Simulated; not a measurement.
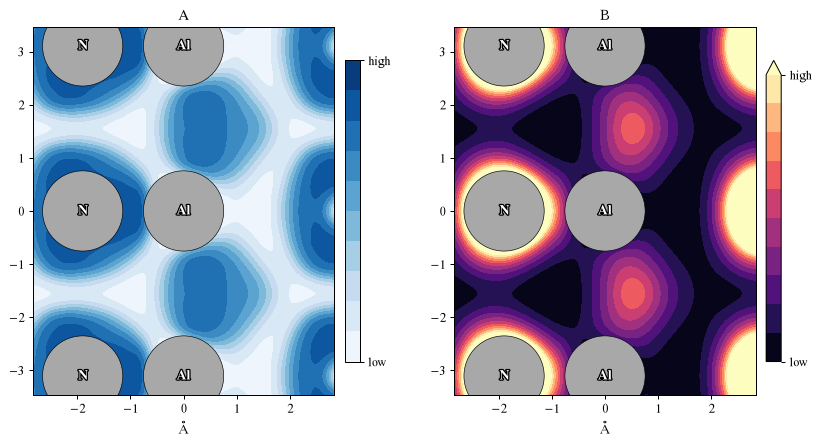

AlN: 2 fields on the (001) plane of the calculation cell, with unlabelled colour scales. Grey discs cover the atomic cores.

Space group P6₃mc; a cell that goes back to a database of computed crystals (as listed there, or changed since), not necessarily the ambient phase.

Level of theory: DFT r2SCAN, scalar-relativistic, plane waves, PAW.

Match the panels to the quantities (electron localisation function and valence pseudo-density).

Answer. Panel A: electron localisation function. Panel B: valence pseudo-density. From the grid: Al–N (1.90 Å): the density is about 0.68 e/Å³ at the midpoint; the ELF peaks at about 0.90 between the atoms: a polar covalent bond.

The r2SCAN cell relaxation behind this (16 atoms in its input) took 35 s on 2 threads of Arm Neoverse V2, with a peak memory of 0.81 GiB. The host was shared, so the time is rough. The program was a development build.
